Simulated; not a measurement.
A series of calculations on B₁₇P₁₅ and related structures

Part 1: Relaxation

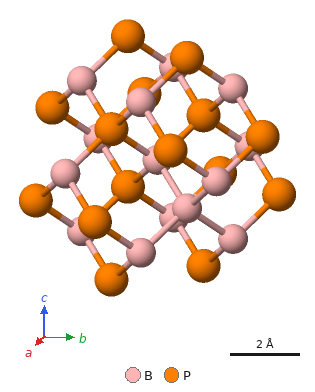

This is the input geometry for a relaxation of a defect cell of composition B17P15. A ball-and-stick model of the atoms within 4.2 Å of the atom that moves most (axes of the conventional cell (2 times the calculation's cell)), seen slightly off an axis. Lengths and directions refer to the drawn axes.

Case: B on a P site (d), charge +0, atoms relaxed at the host's cell.

Computed with DFT PBE, scalar-relativistic, plane waves, PAW.

Input
```yaml
crystal:
  lattice:
    - [-4.5481928018, -4.5481928018, 4.5481928018]
    - [4.5481928018, -4.5481928018, -4.5481928018]
    - [4.5481928018, 4.5481928018, 4.5481928018]
  atoms:
    - { symbol: B, position: [0.25, 0.5, 0.25] }
    - { symbol: B, position: [0.0, 0.5, 0.5] }
    - { symbol: B, position: [0.5, 0.25, 0.25] }
    - { symbol: B, position: [0.25, 0.25, 0.5] }
    - { symbol: B, position: [0.0, 0.25, 0.75] }
    - { symbol: B, position: [0.75, 0.5, 0.75] }
    - { symbol: B, position: [0.5, 0.5, 0.0] }
    - { symbol: B, position: [0.0, 0.75, 0.25] }
    - { symbol: B, position: [0.75, 0.0, 0.25] }
    - { symbol: B, position: [0.5, 0.0, 0.5] }
    - { symbol: B, position: [0.25, 0.0, 0.75] }
    - { symbol: B, position: [0.0, 0.0, 0.0] }
    - { symbol: B, position: [0.75, 0.25, 0.0] }
    - { symbol: B, position: [0.75, 0.75, 0.5] }
    - { symbol: B, position: [0.5, 0.75, 0.75] }
    - { symbol: B, position: [0.25, 0.75, 0.0] }
    - { symbol: B, position: [0.25, 0.75, 0.25] }
    - { symbol: P, position: [0.0, 0.75, 0.5] }
    - { symbol: P, position: [0.5, 0.5, 0.25] }
    - { symbol: P, position: [0.25, 0.5, 0.5] }
    - { symbol: P, position: [0.0, 0.5, 0.75] }
    - { symbol: P, position: [0.75, 0.75, 0.75] }
    - { symbol: P, position: [0.5, 0.75, 0.0] }
    - { symbol: P, position: [0.0, 0.0, 0.25] }
    - { symbol: P, position: [0.75, 0.25, 0.25] }
    - { symbol: P, position: [0.5, 0.25, 0.5] }
    - { symbol: P, position: [0.25, 0.25, 0.75] }
    - { symbol: P, position: [0.0, 0.25, 0.0] }
    - { symbol: P, position: [0.75, 0.5, 0.0] }
    - { symbol: P, position: [0.75, 0.0, 0.5] }
    - { symbol: P, position: [0.5, 0.0, 0.75] }
    - { symbol: P, position: [0.25, 0.0, 0.0] }
  host:
    lattice:
      - [0.0, 2.2740964009, 2.2740964009]
      - [2.2740964009, 0.0, 2.2740964009]
      - [2.2740964009, 2.2740964009, 0.0]
    atoms:
      - { symbol: B, position: [0.0, 0.0, 0.0] }
      - { symbol: P, position: [0.25, 0.25, 0.25] }
basis:
  ecutwfc: 420
  xc_grid: 2
kpoints:
  mp_grid: { grid: [2, 2, 2], shift: [0.5, 0.5, 0.5] }
hamiltonian:
  xc: pbe
scf:
  occupations: { method: gaussian, width: 0.01 }
output:
  forces: true
  stress: false
  eigenvalues: true
  charged_corrections:
    defect_position: [0.25, 0.75, 0.25]
    epsilon: [[9.2563, 0.0, 0.0], [0.0, 9.2563, 0.0], [0.0, 0.0, 9.2563]]
  write_density: true
  write_potential: true
  elf: true
  volumetric_format: npy
relax:
  adjacent_minimum: "off"
  f_tol: 0.025
  max_steps: 45
```

Launched with:
```bash
dft run input.yaml --threads 4 --pin off --max-ram 10240MiB --backend cpu --events-out ev --progress --plain --runs-dir out
```

Question: What does the optimiser find from here?

Answer: The largest moves, 0.11 Å, are those of B1, B8, B10 and B16. B16 goes along [1 1 −1]. By element the largest moves are B 0.11 Å, P 0.03 Å. The cell doesn't change. Among the contacts that change: B10–B17 1.969 → 1.859 Å, B10–P26 1.969 → 1.989 Å, B12–P22 1.969 → 1.976 Å, B11–P18 1.969 → 1.965 Å. Bond angles that change, for instance: B11–P32–B16 109.5° → 112.1°, P21–B16–P23 109.5° → 106.9°, B17–B16–P21 109.5° → 111.9°. Over 3 accepted moves (4 points after the start) the energy falls by 0.277 eV per cell of the calculation. Largest force component: 0.57 eV/Å at the start, 0.0079 eV/Å at the end. 1 step only repeated the SCF at the same geometry.

History of the run:

```tsv
step	E − E(0), meV/atom	largest force component, eV/Å	note
0	0.00	0.5703	
1	-7.15	0.2758	
2	-8.55	0.0945	
3	-8.66	0.0079	
4	-8.66	0.0079	same geometry, SCF repeated
```

The end point in the same view:

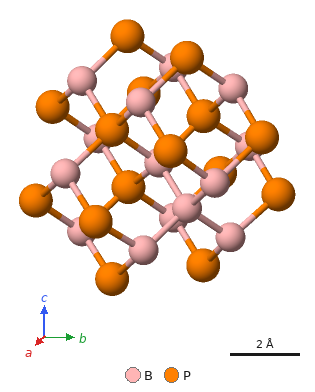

Limits of the set-up: the k-point mesh may be coarse for a cell with partly filled bands; the periodic images lie only 7.9 Å apart, so the values are limited by the cell's size.

Part 2: Relaxation

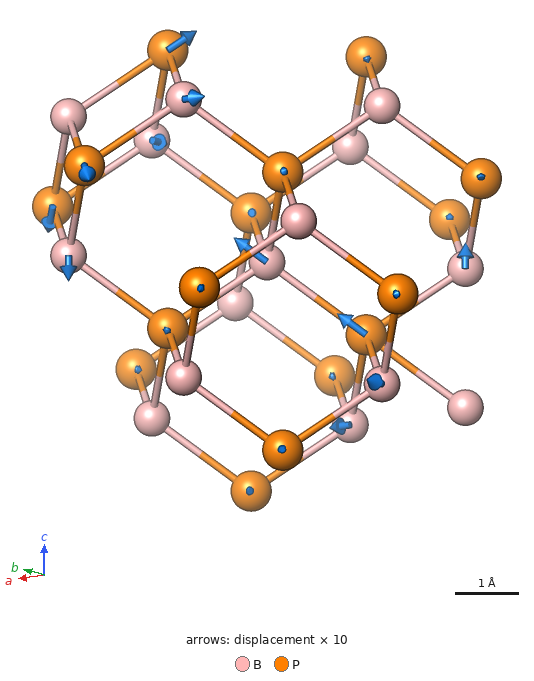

This is a relaxation of a defect cell of composition B₁₇P₁₆. The starting structure is drawn; blue arrows show the displacements, 10 times their true length.

Style: ball-and-stick. Shown: the atoms within 4.2 Å of the atom that moves most (axes of the conventional cell (2 times the calculation's cell)), from a free direction. Lengths and directions refer to the drawn axes.

Case: B interstitial, charge +0, atoms relaxed at the host's cell.

All numbers below come from DFT PBE, scalar-relativistic, plane waves, PAW.

Input
```yaml
crystal:
  lattice:
    - [-4.5481928018, -4.5481928018, 4.5481928018]
    - [4.5481928018, -4.5481928018, -4.5481928018]
    - [4.5481928018, 4.5481928018, 4.5481928018]
  atoms:
    - { symbol: B, position: [0.25, 0.5, 0.25] }
    - { symbol: B, position: [0.0, 0.5, 0.5] }
    - { symbol: B, position: [0.5, 0.25, 0.25] }
    - { symbol: B, position: [0.25, 0.25, 0.5], spin: 0.091 }
    - { symbol: B, position: [0.0, 0.25, 0.75], spin: 0.091 }
    - { symbol: B, position: [0.75, 0.5, 0.75] }
    - { symbol: B, position: [0.5, 0.5, 0.0] }
    - { symbol: B, position: [0.0, 0.75, 0.25], spin: 0.091 }
    - { symbol: B, position: [0.75, 0.0, 0.25], spin: 0.091 }
    - { symbol: B, position: [0.5, 0.0, 0.5] }
    - { symbol: B, position: [0.25, 0.0, 0.75], spin: 0.091 }
    - { symbol: B, position: [0.0, 0.0, 0.0] }
    - { symbol: B, position: [0.75, 0.25, 0.0] }
    - { symbol: B, position: [0.75, 0.75, 0.5], spin: 0.091 }
    - { symbol: B, position: [0.5, 0.75, 0.75] }
    - { symbol: B, position: [0.25, 0.75, 0.0] }
    - { symbol: P, position: [0.25, 0.75, 0.25] }
    - { symbol: P, position: [0.0, 0.75, 0.5], spin: 0.091 }
    - { symbol: P, position: [0.5, 0.5, 0.25] }
    - { symbol: P, position: [0.25, 0.5, 0.5] }
    - { symbol: P, position: [0.0, 0.5, 0.75] }
    - { symbol: P, position: [0.75, 0.75, 0.75] }
    - { symbol: P, position: [0.5, 0.75, 0.0] }
    - { symbol: P, position: [0.0, 0.0, 0.25], spin: 0.091 }
    - { symbol: P, position: [0.75, 0.25, 0.25] }
    - { symbol: P, position: [0.5, 0.25, 0.5] }
    - { symbol: P, position: [0.25, 0.25, 0.75], spin: 0.091 }
    - { symbol: P, position: [0.0, 0.25, 0.0] }
    - { symbol: P, position: [0.75, 0.5, 0.0] }
    - { symbol: P, position: [0.75, 0.0, 0.5], spin: 0.091 }
    - { symbol: P, position: [0.5, 0.0, 0.75] }
    - { symbol: P, position: [0.25, 0.0, 0.0] }
    - { symbol: B, position: [0.0, 0.0, 0.5], spin: 0.091 }
  host:
    lattice:
      - [0.0, 2.2740964009, 2.2740964009]
      - [2.2740964009, 0.0, 2.2740964009]
      - [2.2740964009, 2.2740964009, 0.0]
    atoms:
      - { symbol: B, position: [0.0, 0.0, 0.0] }
      - { symbol: P, position: [0.25, 0.25, 0.25] }
basis:
  ecutwfc: 420
  xc_grid: 2
kpoints:
  mp_grid: { grid: [2, 2, 2], shift: [0.5, 0.5, 0.5] }
hamiltonian:
  xc: pbe
scf:
  occupations: { method: gaussian, width: 0.01 }
output:
  forces: true
  stress: false
  eigenvalues: true
  populations: true
  charged_corrections:
    defect_position: [0.0, 0.0, 0.5]
    epsilon: [[9.2563, 0.0, 0.0], [0.0, 9.2563, 0.0], [0.0, 0.0, 9.2563]]
  write_density: true
  write_potential: true
  elf: true
  volumetric_format: npy
magnetization:
  spin_polarized: true
relax:
  adjacent_minimum: "off"
  f_tol: 0.025
  max_steps: 45
```

Command:
```bash
dft run input.yaml --threads 4 --pin off --max-ram 10240MiB --backend cpu --events-out ev --progress --plain --runs-dir out
```

Describe the change and its energy.

Over 3 geometry steps the energy falls by 0.309 eV per cell of the calculation. The largest force component goes from 0.71 to 0.0099 eV/Å. The largest moves, 0.067 Å, are those of B2, B7, B10 and B12. B7 goes along [1 1 1]. By element the largest moves are B 0.067 Å, P 0.059 Å. The cell stays as it was. Some distances before and after: P18–B33 1.969 → 2.028 Å, B11–P27 1.969 → 2.014 Å, B11–P31 1.969 → 1.947 Å, B7–P27 1.969 → 1.978 Å. Bond angles that change, for instance: P19–B7–P27 109.5° → 107.4°. The run took 52 s on 4 threads of Intel(R) Xeon(R) Platinum 8259CL CPU @ 2.50GHz (Skylake/Cascade Lake) (shared host), peak memory 1.1 GiB.

Limits of the set-up: the k-point mesh may be coarse for a cell with partly filled bands; the periodic images lie only 7.9 Å apart, so the values are limited by the cell's size.

Part 3: Defect

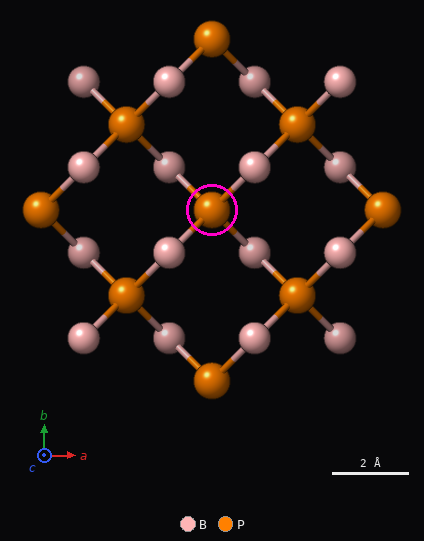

Perfect BP. Style: ball-and-stick. Shown: the atoms within 5.4 Å of one point, in a slice 3.4 Å thick across the line of sight, along the c axis.

Level of theory: DFT PBE, scalar-relativistic, plane waves, PAW. Set-up: plane-wave cutoff 420 eV; k-point mesh 2 × 2 × 2; occupations gaussian; smearing width 0.01 eV; mesh shifted by (0.5, 0.5, 0.5); no spin polarisation. The cell is small and the k-mesh coarse, so the numbers are rough. A uniform background neutralises the charged cell. The axes drawn are those of the host's conventional cell.

A phosphorus atom is replaced by boron at the ringed place, in charge state −2. The supercell has 32 sites, and the atoms are relaxed at the host's cell.

Question: Predict the relaxed surroundings of the defect.

Answer: In the host the P atom has 4 B at 1.97 Å; the B atom ends with 4 B at 1.82 Å. Of the host's atoms, a boron atom moves furthest from its site, by 0.15 Å.

The relaxed defect, seen from the same direction:

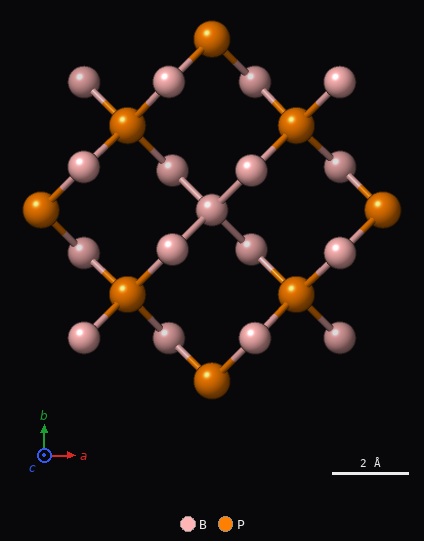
